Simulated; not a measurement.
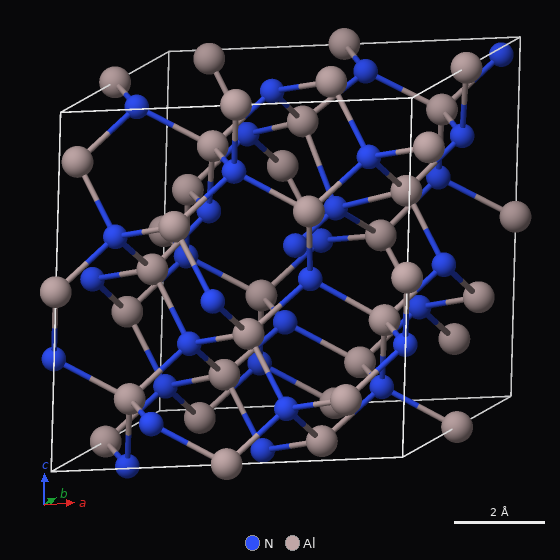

An orthographic ball-and-stick view of the structure, slightly off an axis. One supercell is framed, with atoms on its boundary repeated. The host is AlN, in a cell of 48 sites, and the cell carries a charge of +1.

Q: Which defect is modelled here, and what are its neighbours?

A: Nitrogen on an aluminium site (an antisite). It is bonded to one N at about 1.3 Å.

Results below were computed with DFT PBE, scalar-relativistic, plane waves, PAW; the settings were a cutoff energy of 420 eV, a 2×2×2 sampling of the Brillouin zone, Gaussian smearing of 0.01 eV, collinear spins.

Q: Does the defective cell carry a moment?

A: Yes, a net moment of 1.0 μB per cell in this solution.

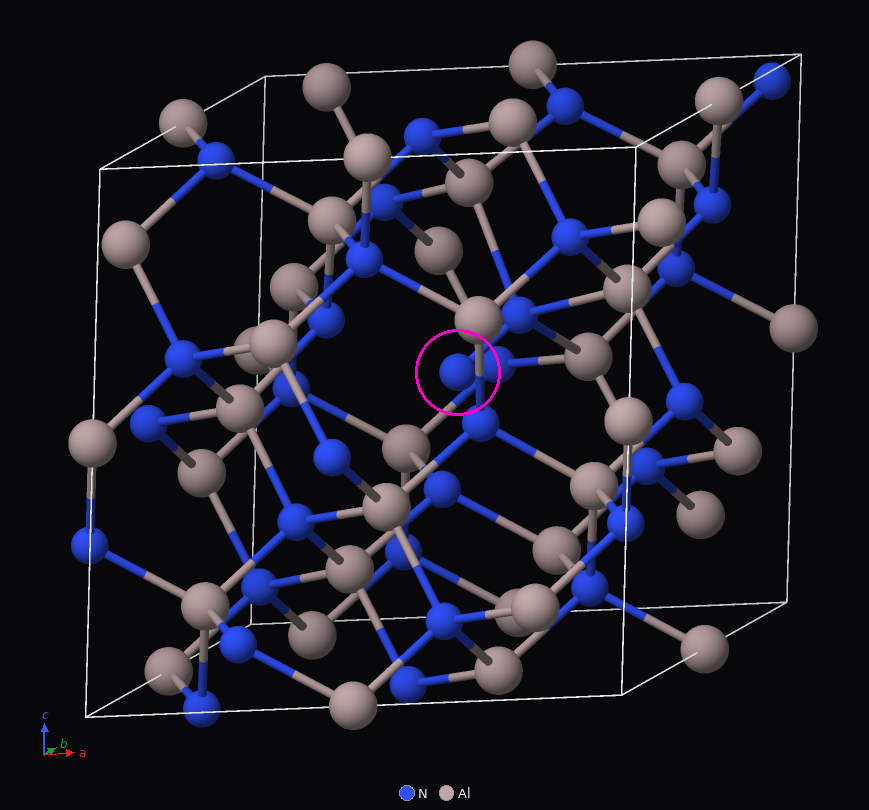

The same cell with a ring at the defect's site.

The atoms were relaxed in the host's cell with DFT PBE, scalar-relativistic, plane waves, PAW.

Cost: a run of the PBE relaxation behind this (48 atoms in its input) took 2.5 min of wall time on 4 threads of Arm Neoverse V1, with a peak memory of 1.6 GiB. The machine was shared, so the time is rough. The program was a development build.
